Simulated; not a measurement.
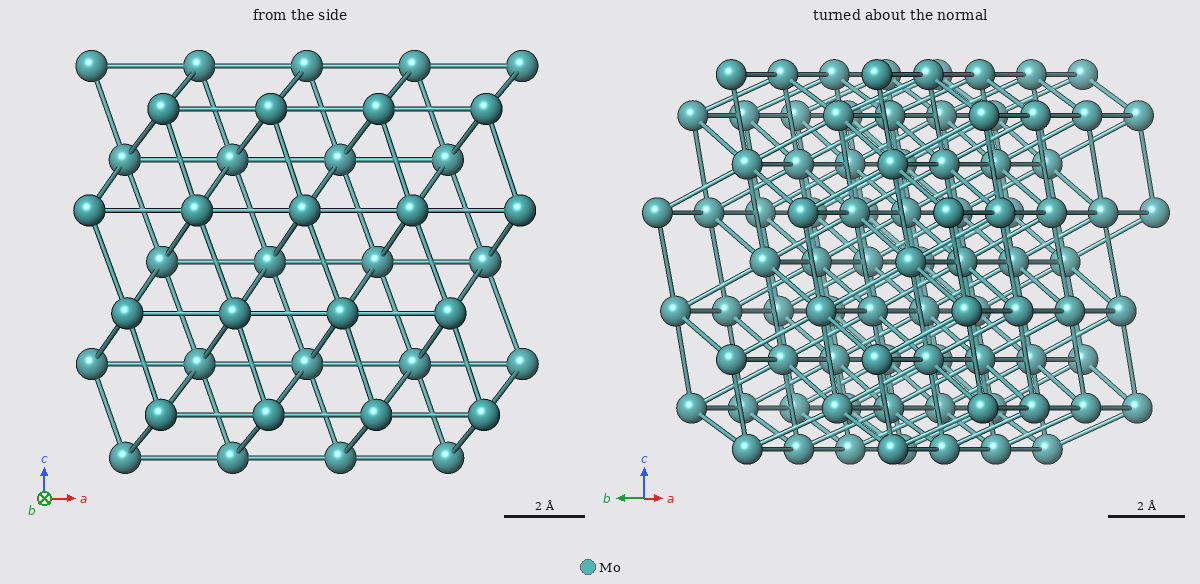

A ball-and-stick picture of a periodic slab, seen from the side and turned about the normal. The surface normal points up in side views; the vacuum is left out. 4×2 cells are drawn in the plane, with atoms at the edges repeated.

The cell holds 9 Mo. The slab was cut from bulk Mo (Im-3m).

Q: How far apart are the outermost atoms along the normal?

A: About 10 Å from the lowest to the highest atom.

Q: What layers make up the slab, from top to bottom?

A: Nine planes: Mo / Mo / Mo / Mo / Mo / Mo / Mo / Mo / Mo.

Q: What facet is shown?

A: (2 1 1).

Level of theory and settings: DFT PBEsol, scalar-relativistic, plane waves, PAW, a kinetic-energy cutoff of 420 eV, Brillouin-zone sampling on a 13×8×1 mesh, Gaussian smearing of 0.1 eV, no spin polarisation.

Q: How large is the work function at the top and at the bottom?

A: 4.17 eV on both faces.

The initial geometry was a structure based on an entry of the Crystallography Open Database, from which, or from its relaxed cell, a slab was cut. The atoms were relaxed in a fixed cell with DFT PBEsol, scalar-relativistic, plane waves, PAW.

The PBEsol relaxation behind this (9 atoms in its input) took 9.2 min on 2 threads of Arm Neoverse N1, with a peak memory of 0.97 GiB. Command: `dft run input.yaml --threads 2 --pin off --max-ram 5120MiB --backend cpu --events-out ev --progress --plain --runs-dir out`. The host was shared with other jobs. The program was a development build.
